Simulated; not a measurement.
## Run report: W$_{2}$B, geometry relaxation

System: W$_{2}$B (I4/mcm, 6 atoms in the cell).
Method: DFT r2SCAN, scalar-relativistic, plane waves, PAW, no spin polarisation.

The structure derives from an entry of the Crystallography Open Database. It belongs to a series of runs on one base structure; here: volume × 0.97, shape and atoms relaxed.

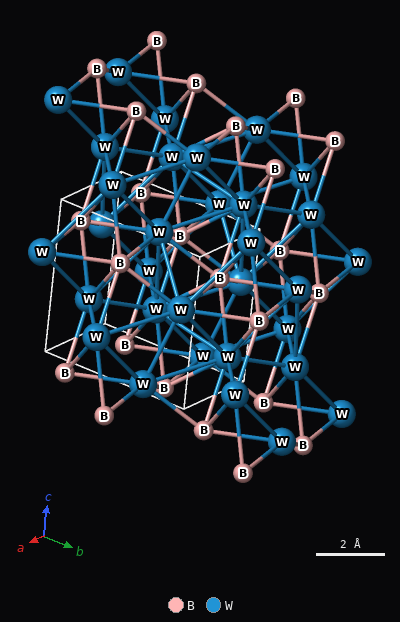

*The input geometry (ball-and-stick view of the cell of the calculation, repeated 2 × 2 × 2, seen slightly off an axis). An atom can appear more than once, as a periodic image.*

### Summary

| quantity | value |
| --- | --- |
| outcome | converged |
| space group (tolerance 0.01 Å) | I4/mcm (140) |
| electrons treated | 62 |
| free energy | −41903.8326 eV |
| Fermi energy | 22.422 eV |
| gap on the k-point mesh | none (metallic) |
| pressure | 11.20 GPa |
| final volume | 71.37 Å³ |
| largest force (length of the vector) at the end | under 0.001 eV/Å |
| final cell | a = 4.549 Å, b = 4.549 Å, c = 4.549 Å, α = 105.57°, β = 105.57°, γ = 117.58° |
| hardware | 1 thread of Arm Neoverse V1, 24 GiB of memory available, shared host |
| wall time | 2.5 min |
| peak memory | 0.73 GiB |

Spin–orbit coupling is left out, which matters for W. The cell is under a pressure of 11.2 GPa at this level, so it is not at its volume of zero pressure.

### Input
```yaml
crystal:
  lattice:
    - [-2.7516742933, 2.7516742933, 2.3564353226]
    - [2.7516742933, -2.7516742933, 2.3564353226]
    - [2.7516742933, 2.7516742933, -2.3564353226]
  atoms:
    - { symbol: B, position: [0.25, 0.25, 0.0] }
    - { symbol: B, position: [0.75, 0.75, 0.0] }
    - { symbol: W, position: [0.6699374031, 0.1699374031, 0.8398748061] }
    - { symbol: W, position: [0.1699374031, 0.3300625969, 0.5] }
    - { symbol: W, position: [0.3300625969, 0.8300625969, 0.1601251939] }
    - { symbol: W, position: [0.8300625969, 0.6699374031, 0.5] }
basis:
  ecutwfc: 500
kpoints:
  mp_grid: { grid: [10, 10, 10] }
hamiltonian:
  xc: r2scan
scf:
  occupations: { method: gaussian, width: 0.1 }
output:
  forces: true
  stress: true
  eigenvalues: true
relax:
  adjacent_minimum: "off"
  f_tol: 0.01
  max_steps: 30
  cell: { stress_tol: 0.1, fix: [volume] }
```

Run as:
```bash
dft run input.yaml --threads 1 --pin off --max-ram 2560MiB --backend cpu --events-out ev --progress --plain --runs-dir out
```

### Output
```
Engine: dft, aarch64-unknown-linux-gnu
Pseudopotentials: kind: paw
Pseudopotential: B, paw, valence charge 3, recommended cutoff 500 eV (meta_gga), B.paw
Pseudopotential: W, paw, valence charge 14, recommended cutoff 500 eV (meta_gga), W.paw
Functional definition: r2SCAN
  parameter k0 = 0.174
  parameter k1 = 0.065
  parameter a1 = 4.9479
  exchange = r2scan_x(k0 = k0, k1 = k1, a1 = a1)
  correlation = r2scan_c
Crystal: 6 atoms, lattice volume = 71.369 Å³
Basis set: ecut = 500 eV, 1817 PW (Γ), exchange–correlation on 144×144×144 points (64 copies of the dense FFT grid, shifted against one another)
Bands: 38, of which v1, the nominal top of the filled ones, is band 31 counted from 1 (30 counted from 0)
Symmetry: 16 space group operations
Space group: I4/mcm (ITA 140), of the structure as read, at distance tolerance 4.1e-5 Å
k-points: 102 of 1000
Non-local potential: B, projectors of the file, l = 0: 2, l = 1: 2, l = 2: 1
Non-local potential: W, projectors of the file, l = 0: 3, l = 1: 2, l = 2: 2, l = 3: 1
PAW form: soft (Blöchl's): semilocal exchange-correlation on the pseudo side does not see the compensation charge
PAW frozen core: B, regenerated for the run's functional (the file was generated under x = pbe(κ = 0.804, μ = 0.2195149727645171), c = pbe(β = 0.06672455060314922))
PAW frozen core: W, regenerated for the run's functional (the file was generated under x = pbe(κ = 0.804, μ = 0.2195149727645171), c = pbe(β = 0.06672455060314922))
PAW one-centre angular grid: B, 302 points (default); XC on 160 Gauss nodes
PAW one-centre angular grid: W, 590 points (default); XC on 160 Gauss nodes
Initial density: superposition of atomic densities (neutral atoms: chi_scale 0, normalization atom), corrected by the library's trained network
Initial wavefunctions: pseudopotential atomic-orbital guess
Functional: x = r2scan, c = r2scan; τ floored in thin density (d = 2e-4 eV/Å³)
SCF iter   1: F=—  HF=-41903.705801 eV  |F-HF|=—  |Δ(HF+E_count)|=         —  Δρ=9.22e-3  dr2=5.15e-2  dr2_τ=4.45e-1  ethr=1.77e-3  ⟨swp⟩=5.8  Hψ=15477  notcnv=0
preconditioner: auto → Kerker (q_TF=auto, 2.665 Å⁻¹)  [metal: Δε(μ)=0.002 eV  Ē_g=6.935 eV  σ=0.100 eV  W_gap=0.01  n_scr=16 (ndim 8)  ℏωp=24.1 eV  f_vac=0.000  D(μ)=3.30/eV (n_scr^D=34)]
SCF iter   2: F=—  HF=-41903.829902 eV  |F-HF|=—  |Δ(HF+E_count)|=   1.24e-1  Δρ=5.68e-3  dr2=1.36e-2  dr2_τ=6.67e-4  ethr=8.31e-5  ⟨swp⟩=2.0  Hψ=6248  notcnv=0  defer=33
SCF iter   3: F=—  HF=-41903.832354 eV  |F-HF|=—  |Δ(HF+E_count)|=   2.45e-3  Δρ=7.75e-4  dr2=1.87e-4  dr2_τ=7.54e-5  ethr=2.20e-5  ⟨swp⟩=2.0  Hψ=5257  notcnv=0  defer=34
SCF iter   4: F=—  HF=-41903.832453 eV  |F-HF|=—  |Δ(HF+E_count)|=   9.96e-5  Δρ=2.45e-4  dr2=1.93e-5  dr2_τ=2.13e-6  ethr=3.01e-7  ⟨swp⟩=2.8  Hψ=6636  notcnv=0  defer=34
SCF iter   5: F=—  HF=-41903.832468 eV  |F-HF|=—  |Δ(HF+E_count)|=   1.49e-5  Δρ=3.05e-5  dr2=4.09e-7  dr2_τ=1.02e-7  ethr=3.12e-8  ⟨swp⟩=2.7  Hψ=6591  notcnv=0  defer=34
SCF iter   6: F=-41903.832468 eV  HF=-41903.832468 eV  |F-HF|=1.48e-9  |Δ(HF+E_count)|=   1.50e-7  Δρ=4.28e-6  dr2=9.22e-9  dr2_τ=6.30e-9  ethr=1.61e-10  ⟨swp⟩=10.3  Hψ=16912  notcnv=0
SCF 1 converged in 6 iterations: F = -41903.832468 eV  dr2 = 9.22e-9
  greatest PAW one-centre occupation: 0.999 electrons in one spin orbital (limit 2), on the W atom at site 5 (counted from 0), in its partial waves of l = 0
relax step   1: F+E_penalty+E_count = -41903.83246819 eV  Δ(F+E_penalty+E_count) = +0.000e0 eV  max|allowed force component| = 3.312e-2 eV/Å  Δτ_max = 0.0000 Å  P = +11.223 GPa  Ω = 71.369 Å³  fix = [volume]  reactions: volume +11.223 GPa  (6 SCF iters, dr2 threshold 1.00e-7 eV, accepted)
Initial density: handed on by an earlier stage of this run
Initial wavefunctions: those handed on with the density
iter 1 solved again at ethr=7.40e-7 eV; its pass at ethr=3.10e-3 eV (dr2=4.59e-4 eV) is discarded
SCF iter   1: F=—  HF=-41903.830390 eV  |F-HF|=—  |Δ(HF+E_count)|=         —  Δρ=7.05e-4  dr2=4.16e-4  dr2_τ=6.37e-3  ethr=7.40e-7  ⟨swp⟩=2.0  Hψ=16219  notcnv=0
preconditioner: auto → Kerker (q_TF=auto, 2.665 Å⁻¹)  [metal: Δε(μ)=0.013 eV  Ē_g=6.977 eV  σ=0.100 eV  W_gap=0.07  n_scr=16 (ndim 8)  ℏωp=24.1 eV  f_vac=0.000  D(μ)=3.38/eV (n_scr^D=34)]
SCF iter   2: F=—  HF=-41903.832394 eV  |F-HF|=—  |Δ(HF+E_count)|=   2.00e-3  Δρ=4.06e-4  dr2=1.16e-4  dr2_τ=2.98e-6  ethr=6.70e-7  ⟨swp⟩=2.0  Hψ=6612  notcnv=0
SCF iter   3: F=—  HF=-41903.832389 eV  |F-HF|=—  |Δ(HF+E_count)|=   4.24e-6  Δρ=8.70e-5  dr2=7.49e-6  dr2_τ=9.35e-7  ethr=1.88e-7  ⟨swp⟩=2.0  Hψ=5219  notcnv=0
SCF iter   4: F=—  HF=-41903.832387 eV  |F-HF|=—  |Δ(HF+E_count)|=   1.98e-6  Δρ=3.07e-5  dr2=9.37e-7  dr2_τ=3.49e-8  ethr=1.21e-8  ⟨swp⟩=2.3  Hψ=5588  notcnv=0
SCF iter   5: F=—  HF=-41903.832387 eV  |F-HF|=—  |Δ(HF+E_count)|=   1.67e-7  Δρ=9.15e-6  dr2=6.98e-8  dr2_τ=3.51e-9  ethr=1.51e-9  ⟨swp⟩=2.0  Hψ=5175  notcnv=0
SCF iter   6: F=-41903.832387 eV  HF=-41903.832387 eV  |F-HF|=8.59e-10  |Δ(HF+E_count)|=   1.14e-9  Δρ=2.47e-6  dr2=4.66e-9  dr2_τ=1.75e-10  ethr=1.11e-10  ⟨swp⟩=4.3  Hψ=12708  notcnv=0
SCF 2 converged in 6 iterations: F = -41903.832387 eV  dr2 = 4.66e-9
relax step   2: F+E_penalty+E_count = -41903.83238733 eV  Δ(F+E_penalty+E_count) = +8.086e-5 eV  max|allowed force component| = 4.236e-2 eV/Å  Δτ_max = 0.0035 Å  P = +11.178 GPa  Ω = 71.369 Å³  energy of the carried Pulay correction = +2.345e-17 eV  fix = [volume]  (6 SCF iters, dr2 threshold 6.86e-8 eV, rejected (line search))
iter 1 solved again at ethr=2.33e-7 eV; its pass at ethr=3.10e-3 eV (dr2=1.44e-4 eV) is discarded
SCF iter   1: F=—  HF=-41903.831976 eV  |F-HF|=—  |Δ(HF+E_count)|=         —  Δρ=3.82e-4  dr2=1.29e-4  dr2_τ=2.05e-3  ethr=2.33e-7  ⟨swp⟩=2.0  Hψ=16163  notcnv=0
preconditioner: auto → Kerker (q_TF=auto, 2.665 Å⁻¹)  [metal: Δε(μ)=0.013 eV  Ē_g=6.978 eV  σ=0.100 eV  W_gap=0.07  n_scr=16 (ndim 8)  ℏωp=24.1 eV  f_vac=0.000  D(μ)=3.37/eV (n_scr^D=34)]
SCF iter   2: F=—  HF=-41903.832624 eV  |F-HF|=—  |Δ(HF+E_count)|=   6.48e-4  Δρ=2.22e-4  dr2=3.60e-5  dr2_τ=9.03e-7  ethr=2.07e-7  ⟨swp⟩=2.0  Hψ=6611  notcnv=0
SCF iter   3: F=—  HF=-41903.832623 eV  |F-HF|=—  |Δ(HF+E_count)|=   1.17e-6  Δρ=4.80e-5  dr2=2.38e-6  dr2_τ=2.91e-7  ethr=5.80e-8  ⟨swp⟩=2.0  Hψ=5236  notcnv=0
SCF iter   4: F=—  HF=-41903.832625 eV  |F-HF|=—  |Δ(HF+E_count)|=   1.93e-6  Δρ=1.74e-5  dr2=3.14e-7  dr2_τ=1.10e-8  ethr=3.84e-9  ⟨swp⟩=2.2  Hψ=5548  notcnv=0
SCF iter   5: F=—  HF=-41903.832625 eV  |F-HF|=—  |Δ(HF+E_count)|=   5.70e-8  Δρ=5.38e-6  dr2=2.43e-8  dr2_τ=1.06e-9  ethr=5.07e-10  ⟨swp⟩=2.0  Hψ=5182  notcnv=0
SCF iter   6: F=—  HF=-41903.832625 eV  |F-HF|=—  |Δ(HF+E_count)|=  4.51e-10  Δρ=1.43e-6  dr2=1.60e-9  dr2_τ=5.51e-11  ethr=3.92e-11  ⟨swp⟩=2.1  Hψ=5601  notcnv=0
SCF iter   7: F=-41903.832625 eV  HF=-41903.832625 eV  |F-HF|=2.91e-11  |Δ(HF+E_count)|=  2.18e-10  Δρ=2.70e-7  dr2=5.20e-11  dr2_τ=2.40e-12  ethr=1.00e-12  ⟨swp⟩=5.0  Hψ=14891  notcnv=0
SCF 3 converged in 7 iterations: F = -41903.832625 eV  dr2 = 5.20e-11
relax step   3: F+E_penalty+E_count = -41903.83262464 eV  Δ(F+E_penalty+E_count) = -1.564e-4 eV  max|allowed force component| = 1.280e-4 eV/Å  Δτ_max = 0.0015 Å  P = +11.202 GPa  Ω = 71.369 Å³  energy of the carried Pulay correction = +2.345e-17 eV  fix = [volume]  reactions: volume +11.202 GPa  (7 SCF iters, accepted)
Initial wavefunctions: pseudopotential atomic-orbital guess (no wavefunctions were taken with the density)
iter 1 solved again at ethr=6.17e-9 eV; its pass at ethr=3.10e-3 eV (dr2=3.82e-6 eV) is discarded
SCF iter   1: F=—  HF=-41903.832625 eV  |F-HF|=—  |Δ(HF+E_count)|=         —  Δρ=1.14e-6  dr2=1.44e-10  dr2_τ=1.14e-9  ethr=6.17e-9  ⟨swp⟩=4.0  Hψ=28398  notcnv=0
preconditioner: auto → Kerker (q_TF=auto, 2.665 Å⁻¹)  [metal: Δε(μ)=0.013 eV  Ē_g=6.977 eV  σ=0.100 eV  W_gap=0.07  n_scr=16 (ndim 8)  ℏωp=24.1 eV  f_vac=0.000  D(μ)=3.37/eV (n_scr^D=34)]
SCF iter   2: F=-41903.832625 eV  HF=-41903.832625 eV  |F-HF|=3.64e-11  |Δ(HF+E_count)|=  9.90e-10  Δρ=6.04e-7  dr2=5.12e-11  dr2_τ=4.22e-11  ethr=1.00e-12  ⟨swp⟩=6.2  Hψ=20061  notcnv=0
SCF 4 converged in 2 iterations: F = -41903.832625 eV  dr2 = 5.12e-11
relax step   4: F+E_penalty+E_count = -41903.83262462 eV  Δ(F+E_penalty+E_count) = +1.775e-8 eV  max|allowed force component| = 1.289e-4 eV/Å  Δτ_max = 0.0000 Å  P = +11.202 GPa  Ω = 71.369 Å³  fix = [volume]  reactions: volume +11.202 GPa  stress off target by 4.53e-4 GPa on what of the cell is left free  SCF on the basis re-selected at this cell (its energy is not comparable with the rows above)  (2 SCF iters)
```

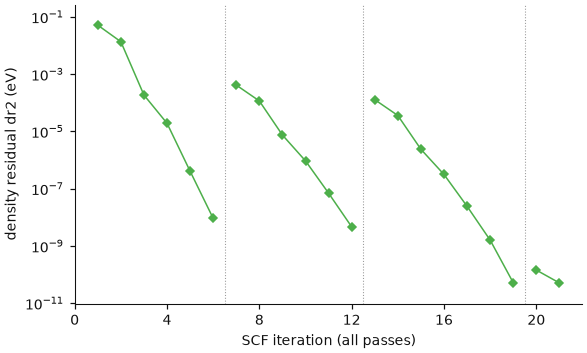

*Convergence of the self-consistent field: density residual dr2 against the SCF iteration. The dotted lines part the SCF passes of the relaxation: geometry steps, rejected trials and re-solves on a re-selected basis.*

The passes take 6, 6, 7 and 2 iterations.

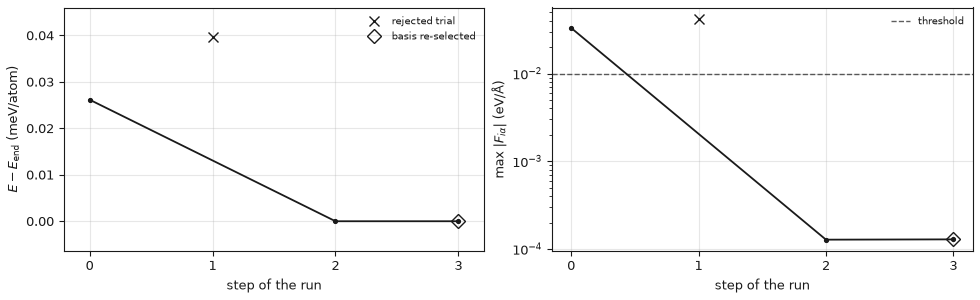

*Progress of the relaxation, step by step (the first geometry is step 0 here and step 1 in the log).*

The energy falls by next to nothing (0.0 meV per atom) in 2 geometry steps. The largest force component goes from 0.033 to 0.00013 eV/Å. Pressure: 11.22 GPa at the start and 11.20 GPa at the end. The line search rejected the trial step at point 1 (counted from 0) and went back. No atom moves by more than 0.005 Å relative to the cell. The space group stays I4/mcm (No. 140). A last SCF at the same geometry on a re-selected plane-wave basis shifts the energy by next to nothing (0.0 meV per atom). (Atoms are counted from 1 in the order of the input.)

```
basis re-selected at this cell: Δ(F+E_penalty+E_count) = +1.775e-8 eV, ΔP = -0.000 GPa vs the last step (what re-selecting the basis moved, of the pressure what is left beyond the Pulay correction that the steps carried, after the strain that the cell walked since its last selection, with what the two solves' SCF thresholds leave and, on support functions, any second-order correction that the steps lacked; it is no measure of the basis error at this ecutwfc). This SCF's stress stands 4.53e-4 GPa from its target on what of the cell is left free (relax.cell.stress_tol is 1.00e-1 GPa) and its largest allowed force component is 1.29e-4 eV/Å (relax.f_tol is 1.00e-2 eV/Å): within both
SCF converged after 2 iterations
Free energy (F): -41903.832625 eV
Harris-Foulkes:  -41903.832625 eV  (|F-HF|=3.64e-11)
Internal energy: -41903.815761 eV  (E = F + TS)
E sigma→0 (E₀):  -41903.824193 eV
Entropy (-TS):   -0.016864 eV (-2.811 meV/atom)
Fermi energy:    22.422495 eV
--- Per-component energies (eV) ---
  E_band       = -309.707992
  E_kinetic    = 1913.896262
  E_local      = -2449.514950  (includes V_loc(G=0)·N_el)
  E_nonlocal   = 25.370724
  E_hartree    = 906.521174
  E_xc         = -1064.903159
  E_vxc        = -1130.696670  (∫ρ·V_xc dr)
  E_paw        = -34533.684100  (= ΣΔE_a)
  E_vpaw       = -539.733963  (= ΣTr[D̂ρ^β])
  E_aug_tail   = -0.000189  (compensation charges beyond the density's cutoff)
  E_vtau       = 57.928466  (kinetic-family band-sum trace: ∫τ·v_τ [+ j·A + Jᵃ·Aᵃ] dr)
  E_ewald      = -6699.112844
  E_core_change = -2.388679  (= ΣΔE_core)
  E_smearing   = -0.016864  (= −TS)
  E_closure    = 0.000000  (closes the sum)
  Σ components = -41903.832625   (vs F -41903.832625, Δ=0.00e0)
--- Forces (eV/Å), atoms counted from 1 ---
  atom   1  B      0.00000000     0.00000000     0.00000000
  atom   2  B      0.00000000     0.00000000    -0.00000000
  atom   3  W     -0.00012886    -0.00012886     0.00000000
  atom   4  W      0.00012886    -0.00012886     0.00000000
  atom   5  W      0.00012886     0.00012886     0.00000000
  atom   6  W     -0.00012886     0.00012886    -0.00000000
  max |Σ_I F_I| component: 9.71e-17 eV/Å
--- Stress (GPa, compression-positive) ---
       11.201377       0.000000      -0.000000
        0.000000      11.201377       0.000000
       -0.000000       0.000000      11.202056
  P = ⅓ Tr σ = 11.2016 GPa (112.016 kbar)
--- Band table (eV; the first three rows and the last of 102) ---
  k-point 0: bands = ["-53.6180", "-53.5087", "-53.4208", "-53.4208", "-17.6732", "-17.6136", "-17.6136", "-17.5118", "-17.5118", "-17.3666", "-17.3273", "-16.9808", "-16.9427", "-16.5952", "-16.5718", "-16.5718", "9.1483", "13.3706", "15.9033", "17.3013", "17.3013", "17.4156", "17.6552", "18.5867", "18.5867", "18.8431", "18.8431", "19.4050", "20.6973", "21.2183", "22.3929", "23.3525", "23.3525", "24.0260", "25.0299", "25.0299", "26.0538", "28.5621"]
  k-point 1: bands = ["-53.6142", "-53.5094", "-53.4240", "-53.4208", "-17.6750", "-17.6278", "-17.6138", "-17.5189", "-17.5134", "-17.3445", "-17.2908", "-16.9992", "-16.9240", "-16.6034", "-16.5987", "-16.5735", "9.2802", "13.4531", "15.6483", "16.8450", "17.6411", "17.7099", "17.8209", "18.2322", "18.5797", "18.7077", "18.8798", "19.3964", "20.7757", "21.2257", "22.3771", "22.9582", "23.1340", "24.4064", "25.0620", "25.3562", "26.1414", "28.1701"]
  k-point 2: bands = ["-53.6035", "-53.5111", "-53.4332", "-53.4209", "-17.6662", "-17.6622", "-17.6144", "-17.5246", "-17.5061", "-17.2962", "-17.2227", "-17.0481", "-16.8761", "-16.6847", "-16.6095", "-16.5794", "9.6562", "13.6917", "15.2099", "16.3629", "17.4171", "17.8692", "18.0493", "18.3157", "18.4144", "18.6488", "18.9794", "19.1599", "20.9851", "21.4125", "22.3117", "22.4606", "22.5841", "24.8909", "25.1872", "26.0473", "26.3499", "27.0869"]
  k-point 101: bands = ["-53.5131", "-53.5131", "-53.4861", "-53.4576", "-17.9745", "-17.7144", "-17.6882", "-17.3911", "-17.3432", "-17.3432", "-16.9972", "-16.9504", "-16.7499", "-16.7499", "-16.6908", "-16.6908", "12.6738", "13.8345", "14.7571", "14.7571", "16.4849", "16.8369", "16.8369", "18.1400", "18.7219", "19.6695", "20.2777", "20.3234", "20.3234", "20.3674", "21.2606", "22.4424", "22.4424", "22.7625", "24.0227", "25.1417", "25.1417", "26.2558"]
--- Relaxed structure (3 steps of the walk, 2 accepted, 1 SCFs on fresh bases) ---
  F+E_penalty+E_count = -41903.83262462 eV   max|allowed force component| = 1.289e-4 eV/Å   (the final SCF, on the basis selected at the relaxed cell)
  cell:  # Å, volume = 71.3690 Å³
    - [-2.751258485721267, 2.751258485721267, 2.3571476494955994]
    - [2.751258485721267, -2.751258485721267, 2.3571476494955994]
    - [2.751258485721267, 2.751258485721267, -2.3571476494955994]
  atoms:
    - { symbol: B, position: [0.25, 0.25, 8.515887803437306e-36] }
    - { symbol: B, position: [0.75, 0.75, 5.862637527059424e-36] }
    - { symbol: W, position: [0.6697439497341324, 0.16974394973413245, 0.8394878994682649] }
    - { symbol: W, position: [0.16974394973413237, 0.33025605026586763, 0.5] }
    - { symbol: W, position: [0.3302560502658676, 0.8302560502658676, 0.16051210053173523] }
    - { symbol: W, position: [0.8302560502658678, 0.6697439497341325, 0.5] }
```

### Trajectory as extended XYZ (Å, eV, eV/Å), 4 frames, from step=1 to step=4
```
6
Lattice="-2.7517 2.7517 2.3564 2.7517 -2.7517 2.3564 2.7517 2.7517 -2.3564" Properties=species:S:1:pos:R:3:forces:R:3 step=1 energy=-41903.83247 pressure_GPa=11.22
B     0.0000    0.0000    1.1782    0.0000   0.0000   0.0000
B     0.0000    0.0000    3.5347    0.0000   0.0000   0.0000
W     0.9352    3.6869    0.0000   -0.0331  -0.0331   0.0000
W     1.8164    0.9352    0.0000    0.0331  -0.0331   0.0000
W     1.8164   -0.9352    2.3564    0.0331   0.0331   0.0000
W     0.9352    1.8164    2.3564   -0.0331   0.0331   0.0000
6
Lattice="-2.7513 2.7513 2.3571 2.7513 -2.7513 2.3571 2.7513 2.7513 -2.3571" Properties=species:S:1:pos:R:3:forces:R:3 step=2 energy=-41903.83239 pressure_GPa=11.18 accepted=F
B     0.0000    0.0000    1.1786    0.0000   0.0000   0.0000
B     0.0000    0.0000    3.5357    0.0000   0.0000   0.0000
W     0.9326    3.6839    0.0000    0.0424   0.0424   0.0000
W     1.8187    0.9326    0.0000   -0.0424   0.0424   0.0000
W     1.8187   -0.9326    2.3571   -0.0424  -0.0424   0.0000
W     0.9326    1.8187    2.3571    0.0424  -0.0424   0.0000
6
Lattice="-2.7513 2.7513 2.3571 2.7513 -2.7513 2.3571 2.7513 2.7513 -2.3571" Properties=species:S:1:pos:R:3:forces:R:3 step=3 energy=-41903.83263 pressure_GPa=11.20
B     0.0000    0.0000    1.1786    0.0000   0.0000   0.0000
B     0.0000    0.0000    3.5357    0.0000   0.0000   0.0000
W     0.9340    3.6853    0.0000   -0.0001  -0.0001   0.0000
W     1.8172    0.9340    0.0000    0.0001  -0.0001   0.0000
W     1.8172   -0.9340    2.3571    0.0001   0.0001   0.0000
W     0.9340    1.8172    2.3571   -0.0001   0.0001   0.0000
6
Lattice="-2.7513 2.7513 2.3571 2.7513 -2.7513 2.3571 2.7513 2.7513 -2.3571" Properties=species:S:1:pos:R:3:forces:R:3 step=4 energy=-41903.83263 pressure_GPa=11.20
B     0.0000    0.0000    1.1786    0.0000   0.0000   0.0000
B     0.0000    0.0000    3.5357    0.0000   0.0000   0.0000
W     0.9340    3.6853    0.0000   -0.0001  -0.0001   0.0000
W     1.8172    0.9340    0.0000    0.0001  -0.0001   0.0000
W     1.8172   -0.9340    2.3571    0.0001   0.0001   0.0000
W     0.9340    1.8172    2.3571   -0.0001   0.0001   0.0000
```

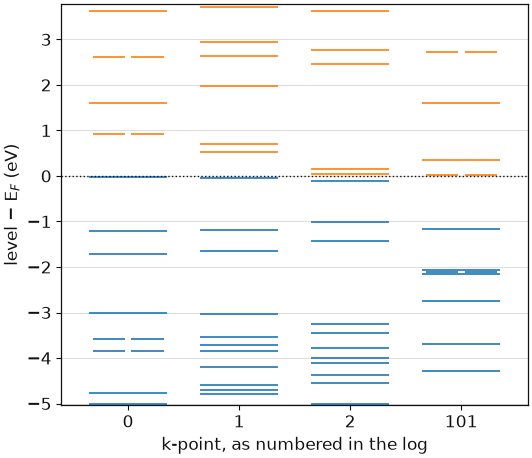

*Kohn–Sham levels near the Fermi level (dotted) at the few k-points that the log prints; levels within 0.02 eV of each other stand side by side.*

The system is metallic on the full mesh.
